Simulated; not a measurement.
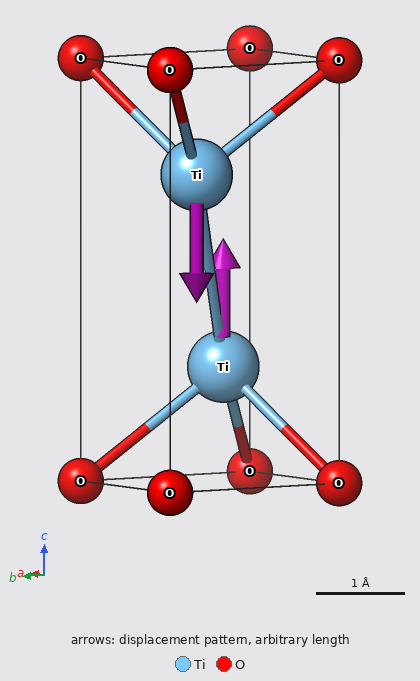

Phonons of a crystal of Ti2O at 1.02 times its rest volume, at the zone centre. The optical levels lie at 144 (×2), 281, 388 (×2), 456 cm⁻¹. One mode is drawn. The purple arrows give the relative displacements of the atoms. A ball-and-stick model of the cell of the calculation, seen from a free direction.

Method: DFT PBE, scalar-relativistic, plane waves, PAW. (plane-wave cutoff 420 eV; k-point mesh 18 × 18 × 10; occupations fermi dirac; smearing width 0.15 eV; no spin polarisation)

The frequencies depend somewhat on the k-mesh and the smearing.

**Which of these frequencies is the drawn mode's?**

The level at 281 cm⁻¹. This is the A₁g mode, optical level 2 of 4, counted from below, Raman-active by symmetry. The O atoms stay at rest; all motion is along c; atoms of one kind move against one another, with no net shift of their sublattice.

Cost: the PBE phonon run behind this took 18 min of wall time on one thread of Intel Xeon at 2.5 GHz (Skylake/Cascade Lake), with a peak memory of 2 GiB. The host was shared, so the time is rough. The program was a development build.
